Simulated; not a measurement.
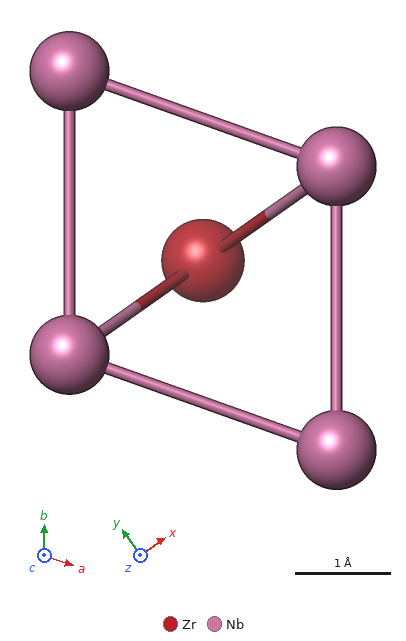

Energy scan for a crystal of ZrNb (Cmmm), in which the cell is strained along x alone, with the atoms kept at their fractional coordinates. x, y and z are the Cartesian axes of the input. The picture shows the reference cell. A ball-and-stick model of the cell of the calculation, seen along the c axis.

All numbers below come from an electronic-structure code, DFT PBEsol, scalar-relativistic, plane waves, PAW. Settings: plane-wave cutoff 420 eV; k-point mesh 16 × 16 × 10; occupations gaussian; smearing width 0.15 eV; no spin polarisation. Energies (free energies at the smearing named) are counted from the cell as listed in its source, which wasn't relaxed.

```xyz
2
Lattice="1.7202 -2.4396 0.0000 1.7202 2.4396 0.0000 0.0000 0.0000 4.8695" Properties=species:S:1:pos:R:3 pbc="T T T"
Zr    1.7202    0.0000    2.4347
Nb    0.0000    0.0000    0.0000
```

> Predict the energy profile (the strain: −0.1500, −0.0750, 0.0000, 0.0375, 0.1125, 0.1500).

```
 strain  energy change (meV/atom)
−0.1500                     125.6
−0.0750                      −2.8
 0.0000                       0.0
 0.0375                      41.3
 0.1125                     176.4
 0.1500                     262.4
```

The lowest computed point lies at the strain −0.075 (−2.8 meV/atom). The end points stand at 125.6 meV/atom (−0.15) and 262.4 meV/atom (0.15). The unrelaxed reference is under a pressure of −6.1 GPa, which tilts the curve. The distortion keeps the space group Cmmm. At the strain −0.15 the cell of the drawing goes a 2.985 → 2.844 Å, b 2.985 → 2.844 Å, γ 109.6° → 118.1°.

The computed profile:

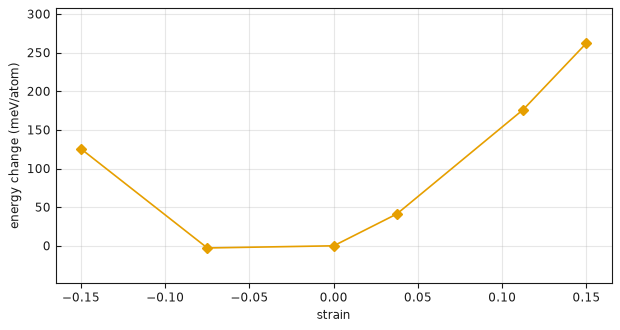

Timing: 6 of the runs behind this (PBEsol single point; inputs of 2 atoms) took 21 to 34 s of wall time each (median 28 s), on one thread (processor not recorded). The program was a development build.
